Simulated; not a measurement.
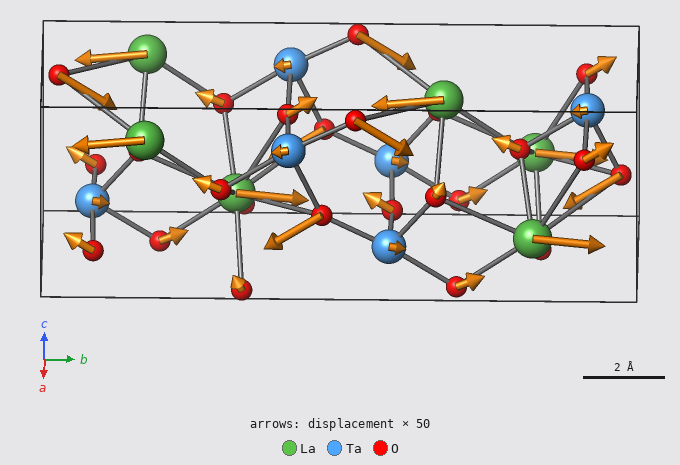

A relaxation of a crystal of LaTaO₄ (built on the LaTaO4-type type). The starting structure is drawn; orange arrows show the displacements (the part carried along by the change of the cell is left out), magnified 50 times.

Style: ball-and-stick. Shown: the conventional cell (2 times the calculation's cell), from a free direction. Lengths and directions refer to the drawn axes.

Case: volume 13.754 Å^3/atom.

Method: DFT r2SCAN, scalar-relativistic, plane waves, PAW. Settings: plane-wave cutoff 500 eV; k-point mesh 6 × 6 × 4; occupations gaussian; smearing width 0.05 eV; no spin polarisation; cell relaxed at fixed volume; force threshold 0.01 eV/Å; at most 40 steps.

Q: What did the optimiser do to the structure, and how much energy did it gain?

A: The largest moves relative to the cell, 0.037 Å, are those of La atoms. Largest moves by element: La 0.037 Å, O 0.036 Å, Ta 0.009 Å. The drawn cell changes at constant volume: a 3.938 → 3.955 Å (+0.4 %), b 14.849 → 14.760 Å (−0.6 %), c 5.645 → 5.655 Å (+0.2 %). Among the contacts that change: La–O 2.999 → 2.945 Å, La–O 2.710 → 2.732 Å, La–O 2.428 → 2.449 Å, O–Ta 1.904 → 1.921 Å. Bond angles that change, for instance: La–O–La 82.1° → 84.4°. The space group stays Cmc2_1 (No. 36). The energy falls by 1.4 meV per atom in 5 accepted moves (7 points after the start). The largest force component goes from 0.23 to 0.0054 eV/Å. Pressure: 1.05 GPa at the start and −0.61 GPa at the end. The line search rejected the trial step at point 4 of the run, counted from 0. At 1 point the geometry stayed and the basis and grid were re-selected for the new cell (energy shift of less than 0.05 meV per atom at most each time). Cost: 3 min on 4 threads of Arm Neoverse V2, on a shared host, peak memory 1.3 GiB.
